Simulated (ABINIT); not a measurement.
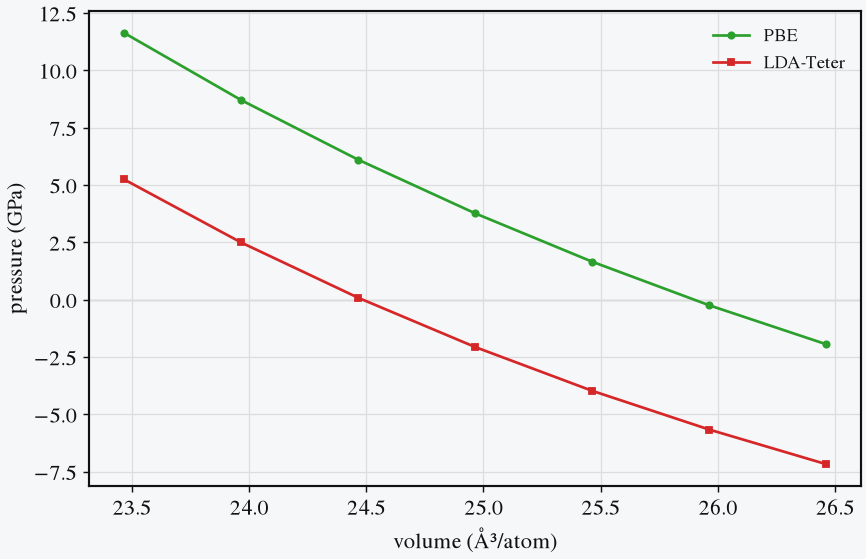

The plot gives the computed pressure against volume, with one curve for each functional, for Te₂Mo (space group P6_3/mmc).

Computed with ABINIT 10.8.3: plane-wave DFT, no spin polarisation; energies at scaled volumes of the given cell, shape and fractions fixed, counted from the fit's minimum, third-order Birch-Murnaghan fit. All runs: no spin polarisation.

- k mesh: 9×9×2
- occupations: Fermi–Dirac
- smearing width: 0.05 eV

Settings that differ: PBE: wave cutoff 354 eV, potentials JTH-PAW-PBE-v2.0; LDA-Teter: wave cutoff 408 eV, potentials JTH-PAW-LDA-v2.0.

Give the values behind the plot as a table.

PBE:
| volume (Å³/atom) | pressure (GPa) |
| --- | --- |
| 23.47 | 11.64 |
| 23.97 | 8.71 |
| 24.47 | 6.11 |
| 24.96 | 3.77 |
| 25.46 | 1.66 |
| 25.96 | −0.24 |
| 26.46 | −1.94 |

LDA-Teter:
| volume (Å³/atom) | pressure (GPa) |
| --- | --- |
| 23.47 | 5.25 |
| 23.97 | 2.50 |
| 24.47 | 0.09 |
| 24.96 | −2.06 |
| 25.46 | −3.97 |
| 25.96 | −5.66 |
| 26.46 | −7.17 |

Keep in mind: pressures at fixed basis lie under the slope of the energies; the atomic fractions, and in a volume scan the shape, are frozen while scaling, which makes layered, chain and framework solids too stiff.

Wall-clock times with 6 atoms in the input: PBE equation of state, 8.3 min; LDA-Teter equation of state, 9.4 min. They ran on one thread of Arm Neoverse V2. Launch command: `abinit run.abi > log 2>&1`. Each time covers all that its run computed. The hosts were shared, so the times are rough.
